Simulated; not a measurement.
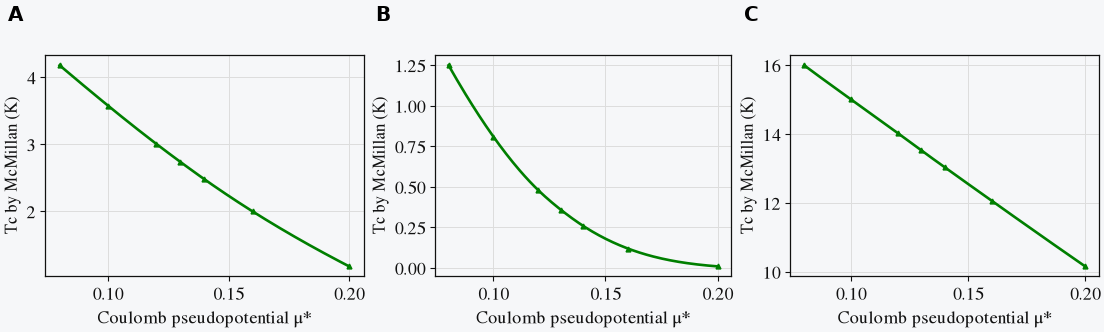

Each panel shows the Tc by McMillan against Coulomb pseudopotential μ* for one of these solids: Al₂Pt, Fm-3m (No. 225), 17.5 Å³/atom; Ga₂Pt, Fm-3m (No. 225), 18.1 Å³/atom; Nb, Im-3m (No. 229), 18.2 Å³/atom.

Calculation: plane-wave density functional theory, PAW datasets, Methfessel-Paxton smearing 0.2 eV: electron-phonon coupling from a displaced supercell and closed forms of the transition temperature against the Coulomb pseudopotential; spin fluctuations left out. Level: PBE, no spin polarisation.

### Match the panels to the solids.

A is Ga₂Pt (Tc by McMillan from 1.18 K to 4.18 K); B is Al₂Pt (Tc by McMillan from 0.01 K to 1.25 K); C is Nb (Tc by McMillan from 10.16 K to 16.00 K).

For Al₂Pt, limits of the calculation: no spin-orbit coupling, which matters for these elements; not converged in the fine mesh; small supercell, couplings not converged in it.

For Ga₂Pt, limits of the calculation: no spin-orbit coupling, which matters for these elements; not converged in the fine mesh; small supercell, couplings not converged in it.

For Nb, limits of the calculation: not converged in the fine mesh; small supercell, couplings not converged in it.

Timing: 3 timed runs behind this (PBE phonon) needed 49 s to 1.7 min of wall time each, on 8 threads of various AMD EPYC, Arm Neoverse and Intel Xeon processors. Launch command: `dft run input.yaml --threads 8 --pin off --max-ram 15360MiB --backend cpu --events-out ev --progress --plain --runs-dir out`. The hosts were shared, and the program was a development build.
